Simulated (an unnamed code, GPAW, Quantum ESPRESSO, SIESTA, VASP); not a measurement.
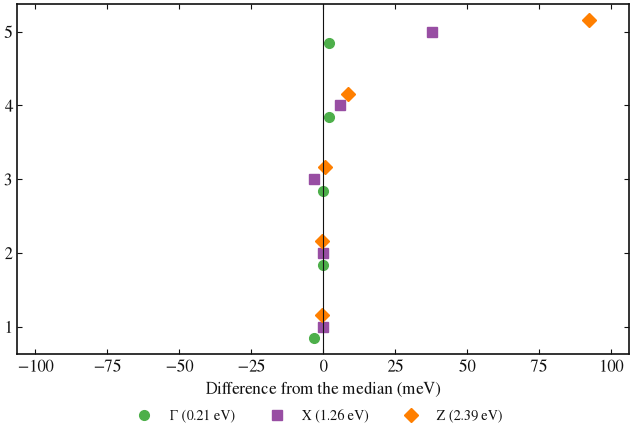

Direct gap at each named k point, for chalcopyrite-type CdGeAs$_{2}$, space group I-42d, 8 atoms in the primitive cell; a = 5.978 Å, c = 11.329 Å (tetragonal axes). Five programs ran PBE (no spin polarisation, no spin-orbit coupling) on the same cell and 6×6×6 k mesh. The plot shows each result less the median of the plane-wave runs, which the legend gives. In reduced coordinates of the cell that was run, X is (0, 0, 0.5) and Z is (0.5, 0.5, −0.5).

Q: The programs are the unnamed code, GPAW, Quantum ESPRESSO, SIESTA and VASP. Which number lies farthest out, and which program is it likely to be?

A: Number 5, off by +93 meV at Z; it is SIESTA (local basis). The numbers: 1 VASP; 2 the unnamed code; 3 Quantum ESPRESSO; 4 GPAW; 5 SIESTA.

The plane-wave programs (unnamed code, GPAW, VASP and Quantum ESPRESSO) agree within 10 meV at these points; their potentials differ as well, also in the shells treated as valence. SIESTA departs by up to +93 meV (at Z).

```csv
program,kind,valence electrons,Γ (eV),X (eV),Z (eV)
VASP,plane waves,72,0.212,1.256,2.394
unnamed code,plane waves,128,0.215,1.256,2.394
Quantum ESPRESSO,plane waves,72,0.215,1.253,2.395
GPAW,plane waves,52,0.217,1.262,2.403
SIESTA,local basis,128,0.217,1.294,2.487
```

Settings. VASP PAW PBE potentials, release 64 (Cd, As, Ge_d), 520 eV cutoff, Gaussian smearing of 0.02 eV (VASP 6.6.1). Unnamed-code PAW, 420 eV cutoff, Fermi-Dirac smearing of 0.05 eV (unnamed code). SSSP 1.3 efficiency PBE, 816 eV cutoff, Fermi-Dirac smearing of 0.05 eV (Quantum ESPRESSO 7.5). GPAW PAW data sets (gpaw-data 1.2.1), 600 eV cutoff, Fermi-Dirac smearing of 0.05 eV (GPAW 26.7.0). PseudoDojo 0.4 standard (PBE files), Fermi-Dirac smearing of 0.05 eV (SIESTA).

Spin-orbit coupling is left out, which matters for As and Ge. The cell is a database's computed one. LDA, GGA and most meta-GGA functionals understate gaps. SIESTA: the basis of atomic orbitals isn't converged, which shifts gaps and empty levels.

Run times:

|  | unnamed code | GPAW | Quantum ESPRESSO | SIESTA | VASP |
| --- | --- | --- | --- | --- | --- |
| wall time | 18 s | – | – | – | – |
| run on | 4 threads | 1 thread | 2 cores (one MPI rank each) | 1 thread | 2 cores (one MPI rank each) |
| processor | Arm Neoverse V1 | Intel Xeon Platinum 8488C (Sapphire Rapids) | Intel Xeon at 2.5 GHz (Skylake/Cascade Lake) | Arm Neoverse V2 | Intel Xeon 6975P-C (Granite Rapids) |
| launch command | `dft run input.yaml --threads 4 --pin off --max-ram 11264MiB --backend cpu --events-out ev --progress --plain --runs-dir out` | `OMP_NUM_THREADS=1 python run.py` | `OMP_NUM_THREADS=1 mpirun -n 2 pw.x -nk 2 -in pw.in > pw.out` | `siesta < CdGeAs2.fdf > CdGeAs2.out 2>&1` | `mpirun -np 2 vasp_std > vasp.out` |

Time is that of a single run on a host shared with other jobs, which can slow it. A run may also have computed things that aren't shown. The unnamed code was a development build.
